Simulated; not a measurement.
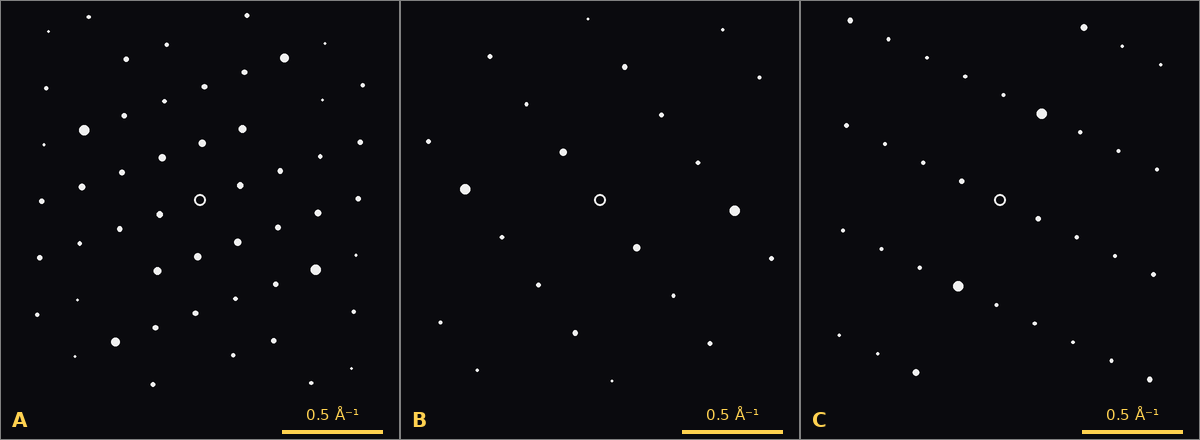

Simulated selected-area electron diffraction patterns (120 kV, kinematic approximation, thin crystal, B = 0.5 Å² for all atoms).

All three come from Ti₄O₅, space group I4/m (No. 87), a = 6.63 Å, c = 4.17 Å. Structure: the end point of a relaxation with DFT PBE, scalar-relativistic, plane waves, PAW.

Q: Assign the zone axes [110], [111], [201] to A, B and C.

A: A is [111]: centred rectangular net of -1 1 0 at d = 4.69 Å and -1 0 1 at d = 3.53 Å, at 67.9°. B is [201]: centred rectangular net of 0 2 0 at d = 3.32 Å and 1 1 -2 at d = 1.91 Å, at 73.3°. C is [110]: rectangular net of 1 -1 0 at d = 4.69 Å and 0 0 2 at d = 2.09 Å, at 90.0°.

The PBE cell relaxation behind this (9 atoms in its input) took 3 min of wall time on one thread (processor not recorded). The program was a development build.
